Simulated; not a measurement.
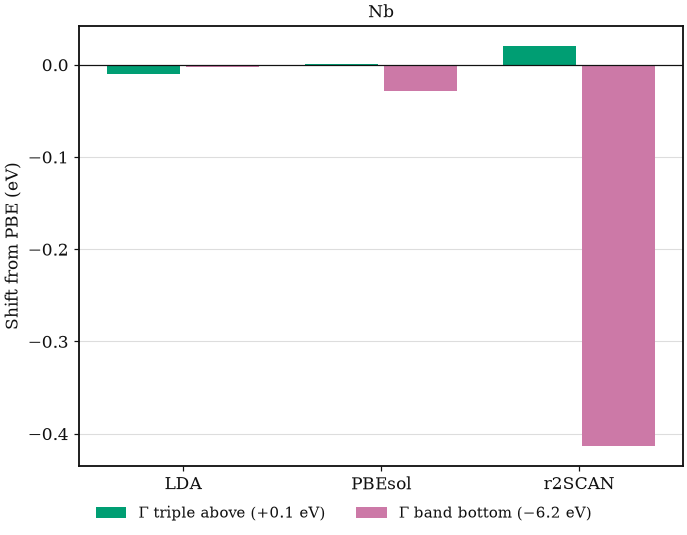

Levels near the Fermi level of fcc Nb, space group Fm-3m, 1 atom in the primitive cell (cubic a = 4.230 Å), a metal, by four methods on one cell, as shifts from PBE. Each level is counted from the Fermi level of its run and named by k point, degeneracy (spin aside) and side; the legend gives its PBE energy; the band bottom is the lowest valence level above the core-like shells.

Which method departs most from PBE, and how?

Answer. r2SCAN: it moves Γ triple above by +0.02 eV and Γ band bottom by −0.41 eV. At these levels the other methods stay within 0.03 eV of PBE.

How does the occupied bandwidth compare?

Answer. The Fermi level lies 6.20 eV (LDA), 6.19 eV (PBE), 6.22 eV (PBEsol) and 6.61 eV (r2SCAN) above the band bottom.

```
method  Γ triple above (eV)  Γ band bottom (eV)
   LDA                 0.08               −6.20
   PBE                 0.09               −6.19
PBEsol                 0.09               −6.22
r2SCAN                 0.11               −6.61
```

Settings. LDA: all-electron LAPW, 11×11×11 k mesh, Fermi-Dirac smearing of 0.05 eV. PBE: all-electron LAPW, 11×11×11 k mesh, Gaussian smearing of 0.1 eV. PBEsol: PBEsol with D4 dispersion, all-electron LAPW, 11×11×11 k mesh in the self-consistent step, Fermi-Dirac smearing of 0.05 eV. r2SCAN: all-electron LAPW, 11×11×11 k mesh, Fermi-Dirac smearing of 0.05 eV. No run carries moments or holds spin-orbit coupling.

This isn't the form of Nb at room conditions, which is bcc. The meshes or smearings differ, which moves the Fermi levels.

Cost: 4 timed runs behind this took 2.8 to 5.8 s of wall time each, on one thread of Arm Neoverse V1 or Arm Neoverse V2. Of these: PBE single point, 2.8 s; r2SCAN single point, 5.4 s; LDA band structure, 5.8 s. Launch command: `dft run input.yaml --threads 1 --pin off --max-ram 3072MiB --backend cpu --events-out ev --progress --plain --runs-dir out`. This isn't a like-for-like benchmark. The hosts were shared, so the times are rough. The program was a development build.
